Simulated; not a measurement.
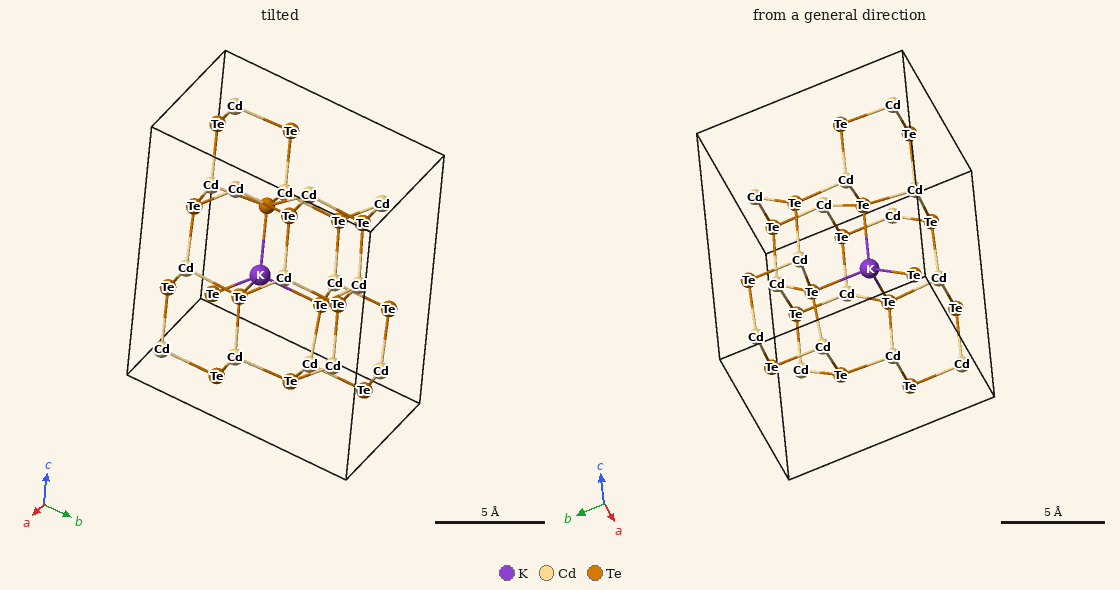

Shown here is a ball-and-stick view of the crystal, taken slightly off an axis and from a general direction. The parallelepiped is the supercell. The host is CdTe, in a cell of 32 sites, and the cell carries a charge of -1.

Name the defect and give its surroundings.

Answer. Potassium on a cadmium site (a substitutional impurity). It is bonded to four Te in a tetrahedral arrangement at about 3.2 Å.

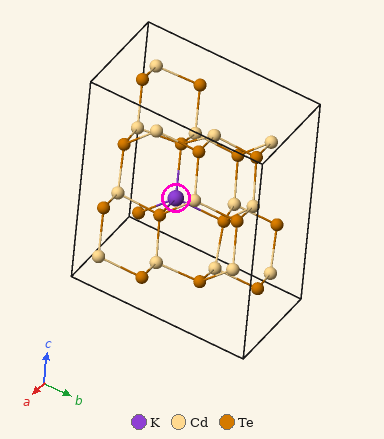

The same cell with a ring at the defect's site.

The atoms were relaxed in the host's cell with the program, DFT PBE, scalar-relativistic, plane waves, PAW.

Cost: the PBE relaxation behind this (32 atoms in its input) took 81 s (wall time) on 8 threads of Arm Neoverse V1, with a peak memory of 3.8 GiB. The machine was shared, and the program was a development build.
